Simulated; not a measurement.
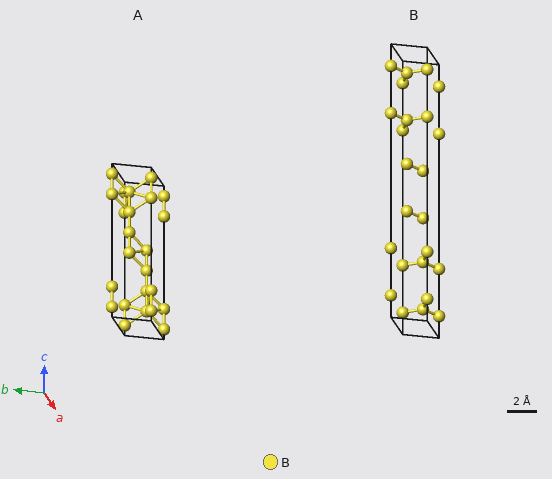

Two geometries of solid B (a generated structure, set up in R-3m) (coarse preliminary run), drawn at one scale. One is the start of a relaxation, the other its converged end. Style: ball-and-stick. Shown: the conventional cell (3 times the calculation's cell), from a free direction. Lengths and directions refer to the drawn axes.

The calculation used an electronic-structure code, DFT LDA, scalar-relativistic, plane waves, PAW. Set-up: plane-wave cutoff 420 eV; k-point mesh 12 × 12 × 12; occupations gaussian; smearing width 0.1 eV; no spin polarisation; cell and atoms relaxed; force threshold 0.05 eV/Å; at most 60 steps.

Which one is relaxed?

Answer. Structure A is the relaxed one. Case: C → B on all its sites, cell and atoms relaxed. The largest moves relative to the cell, 0.68 Å, are those of B atoms. Cell: a = b 2.599 → 2.810 Å (+8.2 %), c 22.030 → 12.365 Å (−43.9 %). Volume −34.3 %. Some distances before and after: B–B 4.089 → 1.799 Å, B–B 3.804 → 1.628 Å, B–B 3.539 → 1.643 Å, B–B 1.500 → 1.832 Å. New near contacts form: B–B (3.54 → 1.64 Å), B–B (3.80 → 1.63 Å), B–B (4.09 → 1.80 Å). Among the angles between lasting bonds that change: B–B–B 120.0° → 100.2°. The space group stays R-3m (No. 166). The energy falls by 7.030 eV per cell of the calculation in 18 accepted moves (20 points after the start). The largest force component goes from 0.033 to 0.012 eV/Å. The pressure goes from 48.17 to 0.12 GPa. The line search rejected the trial step at point 17 of the run, counted from 0. At 1 point the geometry stayed and the basis and grid were re-selected for the new cell (energy shift of 7.4 meV per cell of the calculation at most each time). Cost: 3.7 min on 1 thread of Arm Neoverse N1, on a shared host, peak memory 0.36 GiB.
